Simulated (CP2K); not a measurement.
**MoS$_{2}$: 6 runs along one coordinate**

System: MoS$_{2}$ (3 atoms in the cell).
Method: Kohn-Sham DFT of a periodic cell, PBEsol, GTH-PBE with UZH-TZVP basis, no spin polarisation (CP2K 2026.2).

The 6 runs differ only in the geometry, by an even scaling of the cell at fixed fractional positions. The structure derives from an entry of the Crystallography Open Database.

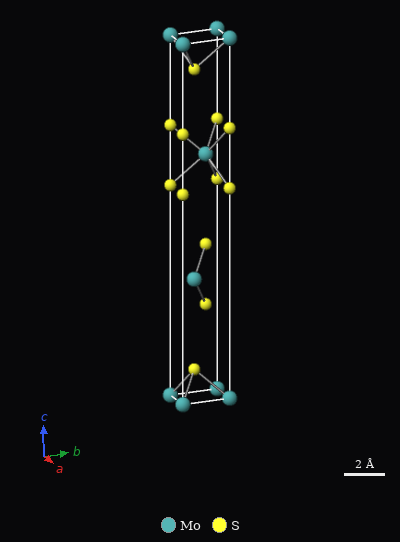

Figure 1. The structure of run 4 (ball-and-stick view of the cell 3 times as large as that of the calculation, set on its symmetry axes, seen slightly off an axis).

## Input of run 4
```
&GLOBAL
  PROJECT mos2_eos
  RUN_TYPE ENERGY_FORCE
  PRINT_LEVEL LOW
&END GLOBAL
&FORCE_EVAL
  METHOD QS
  STRESS_TENSOR ANALYTICAL
  &DFT
    BASIS_SET_FILE_NAME BASIS_MOLOPT_UZH
    POTENTIAL_FILE_NAME POTENTIAL_UZH
    WFN_RESTART_FILE_NAME previous-RESTART.kp
    &MGRID
      CUTOFF 450
      REL_CUTOFF 60
      NGRIDS 4
    &END MGRID
    &QS
      METHOD GPW
      EPS_DEFAULT 1.0E-10
    &END QS
    &KPOINTS
      SCHEME MONKHORST-PACK 10 10 10
      GAMMA_CENTERED T
      SYMMETRY T
      SYMMETRY_BACKEND SPGLIB
    &END KPOINTS
    &SCF
      SCF_GUESS RESTART
      EPS_SCF 1.0E-6
      MAX_SCF 100
      ADDED_MOS 15
      CHOLESKY OFF
      EPS_EIGVAL 1.0E-7
      &DIAGONALIZATION ON
        ALGORITHM STANDARD
      &END DIAGONALIZATION
      &MIXING ON
        METHOD BROYDEN_MIXING
        ALPHA 0.4
        BETA 1.5
        NBUFFER 8
      &END MIXING
      &SMEAR ON
        METHOD FERMI_DIRAC
        ELECTRONIC_TEMPERATURE [K] 580.226
      &END SMEAR
    &END SCF
    &XC
      &XC_FUNCTIONAL
        &GGA_X_PBE_SOL
        &END GGA_X_PBE_SOL
        &GGA_C_PBE_SOL
        &END GGA_C_PBE_SOL
      &END XC_FUNCTIONAL
    &END XC
    &PRINT
      &KPOINTS ON
      &END KPOINTS
      &MULLIKEN ON
      &END MULLIKEN
      &MO ON
        ENERGIES T
        OCCUPATION_NUMBERS T
        &EACH
          QS_SCF 0
        &END EACH
        ADD_LAST NUMERIC
      &END MO
    &END PRINT
  &END DFT
  &SUBSYS
    &CELL
      A 6.4573911848 0.0000000000 0.0000000000
      B 5.6739245231 3.0829338979 0.0000000000
      C 5.6739245231 1.4419156725 2.7249514879
      PERIODIC XYZ
    &END CELL
    &COORD
      SCALED
      Mo  0.0000000000 0.0000000000 0.0000000000
      S   0.4170000000 0.4170000000 0.4170000000
      S   0.2500000000 0.2500000000 0.2500000000
    &END COORD
    &KIND Mo
      BASIS_SET TZVP-MOLOPT-PBE-GTH-q14
      POTENTIAL GTH-PBE-q14
    &END KIND
    &KIND S
      BASIS_SET TZVP-MOLOPT-PBE-GTH-q6
      POTENTIAL GTH-PBE-q6
    &END KIND
    &PRINT
      &ATOMIC_COORDINATES ON
      &END ATOMIC_COORDINATES
      &CELL ON
      &END CELL
    &END PRINT
  &END SUBSYS
  &PRINT
    &FORCES ON
    &END FORCES
    &STRESS_TENSOR ON
    &END STRESS_TENSOR
  &END PRINT
&END FORCE_EVAL
```

Command:
```bash
OMP_NUM_THREADS=1 cp2k.psmp -i mos2_eos.inp -o mos2_eos.out
```

Run 2 differs from it as follows:
```diff
-      A 6.4573911848 0.0000000000 0.0000000000
-      B 5.6739245231 3.0829338979 0.0000000000
-      C 5.6739245231 1.4419156725 2.7249514879
+      A 6.3282085561 0.0000000000 0.0000000000
+      B 5.5604154506 3.0212586031 0.0000000000
+      C 5.5604154506 1.4130695872 2.6704377709
```

## Results, with one run withheld

```csv
run,volume per atom (Å³),"free energy per atom, from the lowest run given (meV)",pressure (GPa),gap on the mesh (eV)
1,16.664,56.63,14.30,0.84
2,17.019,?,?,?
3,17.373,12.03,6.14,0.89
4,18.083,0.00,−0.47,0.93
5,18.437,4.21,−3.28,0.95
6,18.792,14.32,−5.81,0.96
```

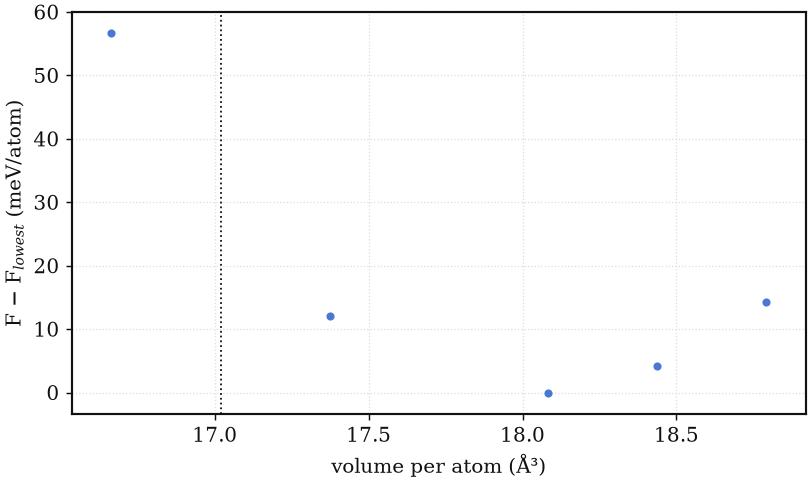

Figure 2. Free energy per atom of the runs given; the dotted line marks run 2.

Fit the runs given and predict run 2.

A cubic polynomial in V^(−2/3) (the Birch–Murnaghan form), fitted to the 5 runs given, misses them by at most 0.01 meV per atom. With x = V^(−2/3) − 0.14645 Å⁻², it reads F = 0.83363 + 1830.9 x + 9.1983e+05 x² + 1.2816e+06 x³ (meV per atom). At run 2 it gives 29.78 meV per atom, and the run itself gives 29.82. The slope of the fit gives a pressure −dF/dV of 10.00 GPa there, and the run prints 10.00 GPa. The fit has its minimum at 18.027 Å³ per atom, where V d²F/dV² gives 153 GPa. Cell shape and fractional positions are held, so this is the stiffness under even scaling; the relaxed bulk modulus wasn't computed and can be far lower in a crystal of layers, chains or molecules like this one. The gap on the mesh goes, without turning, from 0.84 eV in run 1 to 0.96 eV in run 6; run 2 has 0.87 eV. These are gaps of this functional on this mesh, which can miss the band edges; they aren't the measured gap.

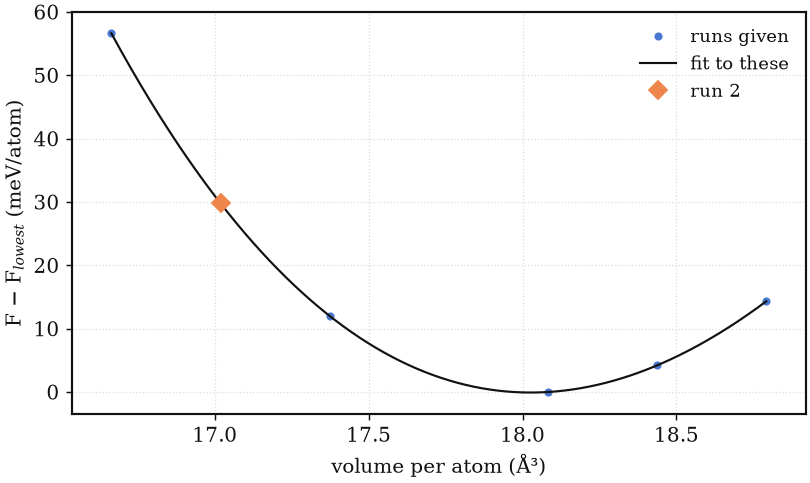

Figure 3. The fit and the withheld run.

## Some lines of the output (run 2)
```
[...]
 CELL_REF| Volume [angstrom^3]:                                        51.056512
                        Smear method:                                FERMI_DIRAC
  Step     Update method      Time    Convergence         Total energy    Change
  Fermi energy:                                                 0.36935730392981
  Total energy:                                               -88.21453505650805
  Total energy (extrapolated to T->0):                        -88.21453502707435
 MO| E(Fermi):            0.369357 a.u.         10.050723 eV
 MO| Band gap:            0.122004 a.u.          3.319895 eV
 MO| Band gap:            0.119841 a.u.          3.261048 eV
 MO| Band gap:            0.112868 a.u.          3.071292 eV
 MO| Band gap:            0.118105 a.u.          3.213797 eV
 MO| Band gap:            0.124495 a.u.          3.387678 eV
 MO| Band gap:            0.108551 a.u.          2.953818 eV
 MO| Band gap:            0.113048 a.u.          3.076201 eV
```

Time and hardware: 6 timed runs behind this (PBEsol single point; inputs of 3 atoms) took 74 s to 1.7 min of wall time each (median 86 s), on one thread of Intel Xeon 6975P-C (Granite Rapids). The hosts were shared, so the times are rough.
